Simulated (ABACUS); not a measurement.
# Run report: Cr, geometry relaxation (part 1 of 3)

System: Cr (Im-3m, 1 atom in the cell).
Method: Kohn-Sham DFT of a periodic cell, LDA, PseudoDojo NC SR 0.4.1 LDA standard, spin-polarised (ABACUS 3.10.1).

The structure derives from a Materials Project entry.

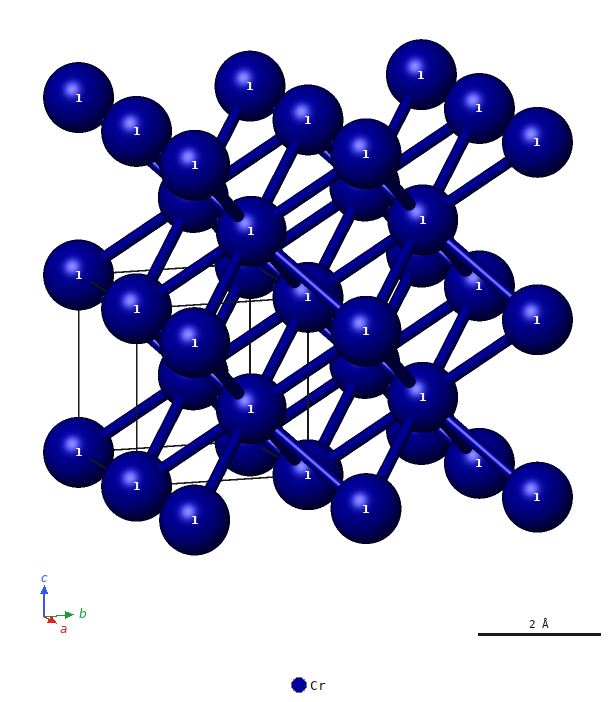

Figure 1. The starting structure (ball-and-stick view of the cell 2 times as large as that of the calculation, set on its symmetry axes, repeated 2 × 2 × 2, seen slightly off an axis; atoms are numbered from 1 in the order of the input). Near neighbours in the crystal (not all of them lie inside the picture): Cr has 8 Cr at 2.57 Å.

## Summary

- outcome: converged
- space group (tolerance 0.01 Å): Im-3m (229)
- electrons treated: 14
- free energy: −2419.9563 eV
- Fermi energy: 20.674 eV
- gap on the k-point mesh: none (metallic)
- net moment of the cell: 0.00 μB
- integrated absolute moment: 0.00 μB
- pressure: 0.00 GPa
- final volume: 10.89 Å³
- largest force (length of the vector) at the end: under 0.001 eV/Å
- final cell: a = 2.419 Å, b = 2.419 Å, c = 2.419 Å, α = 109.47°, β = 109.47°, γ = 109.47°
- hardware: 4 threads of Intel Xeon (Sapphire Rapids), 16 GiB of memory available, shared host

## Notes

Points of doubt noted for this run: home made orbitals.

## Input file
```python
"""Relaxation by an ASE optimiser with ABACUS as a small file-based calculator."""
import re
import subprocess
import spglib
from ase import Atoms
import numpy as np
from ase.calculators.calculator import Calculator, all_changes
from ase.filters import FrechetCellFilter
from ase.io import read
from ase.optimize import BFGS
from ase.stress import full_3x3_to_voigt_6_stress
from ase.units import Bohr, GPa

atoms = read("Cr.cif")
cell, frac, numbers = spglib.standardize_cell((atoms.cell[:], atoms.get_scaled_positions(), atoms.numbers), to_primitive=True, symprec=1e-4)
atoms = Atoms(numbers=numbers, cell=cell, scaled_positions=frac, pbc=True)  # the primitive cell
atoms = atoms[(-atoms.numbers).argsort(kind="stable")]  # ABACUS lists atoms element by element
pseudo = {'Cr': 'Cr.upf'}
orbital = {'Cr': 'Cr_confined-atom_7au_3s2p2d1f.orb'}
magmoms = [3.0]
kmesh = [11, 11, 11]
params = {
    'suffix': 'Cr',
    'calculation': 'scf',
    'basis_type': 'lcao',
    'pseudo_dir': './',
    'orbital_dir': './',
    'symmetry': 1,
    'dft_functional': 'pz',
    'ecutwfc': 100,
    'pseudo_rcut': 10,
    'nspin': 2,
    'nbands': 13,
    'ks_solver': 'scalapack_gvx',
    'smearing_method': 'fd',
    'smearing_sigma': 0.00367493,
    'scf_thr': 1e-07,
    'scf_nmax': 100,
    'mixing_type': 'broyden',
    'mixing_beta': 0.4,
    'cal_force': 1,
    'cal_stress': 1,
    'out_mul': 1,
}


def write_input(atoms):
    symbols = atoms.get_chemical_symbols()
    elements = list(dict.fromkeys(symbols))
    lines = ["ATOMIC_SPECIES"] + [f"{e} {atoms.get_masses()[symbols.index(e)]:.4f} {pseudo[e]}" for e in elements]
    if orbital:
        lines += ["", "NUMERICAL_ORBITAL"] + [orbital[e] for e in elements]
    lines += ["", "LATTICE_CONSTANT", f"{1 / Bohr:.10f}", "", "LATTICE_VECTORS"]
    lines += [" ".join(f"{x:.10f}" for x in v) for v in atoms.cell]
    lines += ["", "ATOMIC_POSITIONS", "Direct"]
    for e in elements:
        lines += ["", e, "0.0", str(symbols.count(e))]
        for i, p in enumerate(atoms.get_scaled_positions(wrap=False)):
            if symbols[i] == e:
                mag = "" if magmoms is None else " mag " + " ".join(str(x) for x in (magmoms[i] if isinstance(magmoms[i], list) else [magmoms[i]]))
                lines.append(" ".join(f"{x:.10f}" for x in p) + " 1 1 1" + mag)
    open("STRU", "w").write("\n".join(lines) + "\n")
    open("KPT", "w").write("K_POINTS\n0\nGamma\n%d %d %d 0 0 0\n" % tuple(kmesh))
    open("INPUT", "w").write("INPUT_PARAMETERS\n" + "".join(f"{k:<20s}{v}\n" for k, v in params.items()))


class Abacus(Calculator):
    implemented_properties = ["energy", "free_energy", "forces", "stress"]

    def calculate(self, atoms=None, properties=("energy",), system_changes=all_changes):
        super().calculate(atoms, properties, system_changes)
        write_input(self.atoms)
        subprocess.run(['mpirun', '-np', '4', 'abacus'], check=True)
        log = open("OUT.Cr/running_scf.log").read()
        if "charge density convergence is achieved" not in log:
            raise RuntimeError("SCF not converged")
        rows = lambda title, n: np.array([l.split()[-3:] for l in log.split(title)[-1].split("\n")[2:2 + n]], float)
        energy = float(re.findall(r"FINAL_ETOT_IS (\S+)", log)[-1])
        stress = -rows("TOTAL-STRESS", 3) / 10 * GPa  # ABACUS prints kbar, compression positive
        self.results = dict(energy=energy, free_energy=energy, forces=rows("TOTAL-FORCE", len(self.atoms)), stress=full_3x3_to_voigt_6_stress(stress))


atoms.calc = Abacus()
opt = BFGS(FrechetCellFilter(atoms), logfile="opt.log", trajectory="relax.traj")
print("optimiser converged:", opt.run(fmax=0.01, steps=60))
```

## File Cr.cif
```
data_Cr
_cell_length_a 2.96889936
_cell_length_b 2.96889936
_cell_length_c 2.96889936
_cell_angle_alpha 90.00000000
_cell_angle_beta 90.00000000
_cell_angle_gamma 90.00000000
_space_group_name_H-M_alt 'Im-3m'
_space_group_name_Hall '-I 4 2 3'
_space_group_IT_number 229
loop_
_space_group_symop_operation_xyz
'x,y,z'
'-x,-y,-z'
'-y,x,z'
'y,-x,-z'
'-x,-y,z'
'x,y,-z'
'y,-x,z'
'-y,x,-z'
'x,-y,-z'
'-x,y,z'
'-y,-x,-z'
'y,x,z'
'-x,y,-z'
'x,-y,z'
'y,x,-z'
'-y,-x,z'
'z,x,y'
'-z,-x,-y'
'z,-y,x'
'-z,y,-x'
'z,-x,-y'
'-z,x,y'
'z,y,-x'
'-z,-y,x'
'-z,x,-y'
'z,-x,y'
'-z,-y,-x'
'z,y,x'
'-z,-x,y'
'z,x,-y'
'-z,y,x'
'z,-y,-x'
'y,z,x'
'-y,-z,-x'
'x,z,-y'
'-x,-z,y'
'-y,z,-x'
'y,-z,x'
'-x,z,y'
'x,-z,-y'
'-y,-z,x'
'y,z,-x'
'-x,-z,-y'
'x,z,y'
'y,-z,-x'
'-y,z,x'
'x,-z,y'
'-x,z,-y'
'x+1/2,y+1/2,z+1/2'
'-x+1/2,-y+1/2,-z+1/2'
'-y+1/2,x+1/2,z+1/2'
'y+1/2,-x+1/2,-z+1/2'
'-x+1/2,-y+1/2,z+1/2'
'x+1/2,y+1/2,-z+1/2'
'y+1/2,-x+1/2,z+1/2'
'-y+1/2,x+1/2,-z+1/2'
'x+1/2,-y+1/2,-z+1/2'
'-x+1/2,y+1/2,z+1/2'
'-y+1/2,-x+1/2,-z+1/2'
'y+1/2,x+1/2,z+1/2'
'-x+1/2,y+1/2,-z+1/2'
'x+1/2,-y+1/2,z+1/2'
'y+1/2,x+1/2,-z+1/2'
'-y+1/2,-x+1/2,z+1/2'
'z+1/2,x+1/2,y+1/2'
'-z+1/2,-x+1/2,-y+1/2'
'z+1/2,-y+1/2,x+1/2'
'-z+1/2,y+1/2,-x+1/2'
'z+1/2,-x+1/2,-y+1/2'
'-z+1/2,x+1/2,y+1/2'
'z+1/2,y+1/2,-x+1/2'
'-z+1/2,-y+1/2,x+1/2'
'-z+1/2,x+1/2,-y+1/2'
'z+1/2,-x+1/2,y+1/2'
'-z+1/2,-y+1/2,-x+1/2'
'z+1/2,y+1/2,x+1/2'
'-z+1/2,-x+1/2,y+1/2'
'z+1/2,x+1/2,-y+1/2'
'-z+1/2,y+1/2,x+1/2'
'z+1/2,-y+1/2,-x+1/2'
'y+1/2,z+1/2,x+1/2'
'-y+1/2,-z+1/2,-x+1/2'
'x+1/2,z+1/2,-y+1/2'
'-x+1/2,-z+1/2,y+1/2'
'-y+1/2,z+1/2,-x+1/2'
'y+1/2,-z+1/2,x+1/2'
'-x+1/2,z+1/2,y+1/2'
'x+1/2,-z+1/2,-y+1/2'
'-y+1/2,-z+1/2,x+1/2'
'y+1/2,z+1/2,-x+1/2'
'-x+1/2,-z+1/2,-y+1/2'
'x+1/2,z+1/2,y+1/2'
'y+1/2,-z+1/2,-x+1/2'
'-y+1/2,z+1/2,x+1/2'
'x+1/2,-z+1/2,y+1/2'
'-x+1/2,z+1/2,-y+1/2'
loop_
_atom_site_label
_atom_site_type_symbol
_atom_site_symmetry_multiplicity
_atom_site_Wyckoff_symbol
_atom_site_fract_x
_atom_site_fract_y
_atom_site_fract_z
_atom_site_occupancy
Cr1 Cr 2 a 0.0000000000 0.0000000000 0.0000000000 1
```

## File INPUT
```
INPUT_PARAMETERS
suffix              Cr
calculation         scf
basis_type          lcao
pseudo_dir          ./
orbital_dir         ./
symmetry            1
dft_functional      pz
ecutwfc             100
pseudo_rcut         10
nspin               2
nbands              13
ks_solver           scalapack_gvx
smearing_method     fd
smearing_sigma      0.00367493
scf_thr             1e-07
scf_nmax            100
mixing_type         broyden
mixing_beta         0.4
cal_force           1
cal_stress          1
out_mul             1
```

## File STRU
```
ATOMIC_SPECIES
Cr 51.9961 Cr.upf

NUMERICAL_ORBITAL
Cr_confined-atom_7au_3s2p2d1f.orb

LATTICE_CONSTANT
1.8897261258

LATTICE_VECTORS
-1.3963284269 1.3963284269 1.3963284269
1.3963284269 -1.3963284269 1.3963284269
1.3963284269 1.3963284269 -1.3963284269

ATOMIC_POSITIONS
Direct

Cr
0.0
1
-0.0000000000 0.0000000000 0.0000000000 1 1 1 mag 3.0
```

## File KPT
```
K_POINTS
0
Gamma
11 11 11 0 0 0
```

Run as:
```bash
OMP_NUM_THREADS=1 python run_abacus.py > log
```

## Log
```
ABACUS v3.10.1

               Atomic-orbital Based Ab-initio Computation at UStc

 ------------------------------------------------------------------------------------

 READING GENERAL INFORMATION
                           global_out_dir = OUT.Cr/
                           global_in_card = INPUT
                               pseudo_dir = ./
                              orbital_dir = ./
                                    DSIZE = 4
                                    GSIZE = 1

 READING UNITCELL INFORMATION
                                    ntype = 1
                  lattice constant (Bohr) = 1.88973
              lattice constant (Angstrom) = 1

 READING ATOM TYPE 1
                               atom label = Cr
                      L=0, number of zeta = 3
                      L=1, number of zeta = 2
                      L=2, number of zeta = 2
                      L=3, number of zeta = 1
             number of atom for this type = 1
               magnetization of element 1 = 3

                        TOTAL ATOM NUMBER = 1
DIRECT COORDINATES
    atom                   x                   y                   z     mag                  vx                  vy                  vz
taud_Cr1            0.0000000000        0.0000000000        0.0000000000  3.0000        0.0000000000        0.0000000000        0.0000000000

                          Volume (Bohr^3) = 73.4885
                             Volume (A^3) = 10.8899

 Lattice vectors: (Cartesian coordinate: in unit of a_0)
             -1.39633            +1.39633            +1.39633
             +1.39633            -1.39633            +1.39633
             +1.39633            +1.39633            -1.39633
 Reciprocal vectors: (Cartesian coordinate: in unit of 2 pi/a_0)
                   +0           +0.358082           +0.358082
            +0.358082                  +0           +0.358082
            +0.358082           +0.358082                  +0
 The esolver type has been set to : ksdft_lcao

                PAO radial cut off (Bohr) = 10

 Read in pseudopotential file is Cr.upf
                     pseudopotential type = NC
          exchange-correlation functional = SLAPWNOGXNOGC
                 nonlocal core correction = 1
                        valence electrons = 14
                                     lmax = 2
                           number of zeta = 4
                     number of projectors = 6
                           L of projector = 0
                           L of projector = 0
                           L of projector = 1
                           L of projector = 1
                           L of projector = 2
                           L of projector = 2
 XC functional updated to : pz
          exchange-correlation functional = PZ
     initial pseudo atomic orbital number = 10
 The readin total magnetization is 3

 SETUP THE ELECTRONS NUMBER
            electron number of element Cr = 14
      total electron number of element Cr = 14
            AUTOSET number of electrons:  = 14
                           occupied bands = 7
                                   NLOCAL = 26
                                   NBANDS = 13
                                   NBANDS = 13
                                   NLOCAL = 26

%%%%%%%%%%%%%%%%%%%%%%%%%%%%%%%%%%%%%%%%%%%%%%%%%%%%%%%%%%%%%%%%%%%%%%%%%%%%%%%%%%%%%%%%%%%%%%%%%%%%%%%%%%
 Warning: the number of valence electrons in pseudopotential > 6 for Cr: [Ar] 3d5 4s1
 Pseudopotentials with additional electrons can yield (more) accurate outcomes, but may be less efficient.
 If you're confident that your chosen pseudopotential is appropriate, you can safely ignore this warning.
%%%%%%%%%%%%%%%%%%%%%%%%%%%%%%%%%%%%%%%%%%%%%%%%%%%%%%%%%%%%%%%%%%%%%%%%%%%%%%%%%%%%%%%%%%%%%%%%%%%%%%%%%%

 SETUP THE PLANE WAVE BASIS
 energy cutoff for charge/potential (unit:Ry) = 400
            fft grid for charge/potential = [ 30, 30, 30 ]
                        fft grid division = [ 2, 2, 2 ]
        big fft grid for charge/potential = [ 15, 15, 15 ]
                                     nbxx = 900
                                     nrxx = 7200

 SETUP PLANE WAVES FOR CHARGE/POTENTIAL
                    number of plane waves = 10005
                         number of sticks = 627

 PARALLEL PW FOR CHARGE/POTENTIAL
     PROC   COLUMNS(POT)             PW
        1            157           2502
        2            157           2502
        3            156           2500
        4            157           2501
 --------------- sum -------------------
        4            627          10005
                            number of |g| = 130
                                  max |g| = 36.1588
                                  min |g| = 0.256445

----------- Double Check Mixing Parameters Begin ------------
mixing_type: broyden
mixing_beta: 0.4
mixing_gg0: 1
mixing_gg0_min: 0.1
mixing_beta_mag: 1.6
mixing_gg0_mag: 0
mixing_ndim: 8
----------- Double Check Mixing Parameters End ------------
```
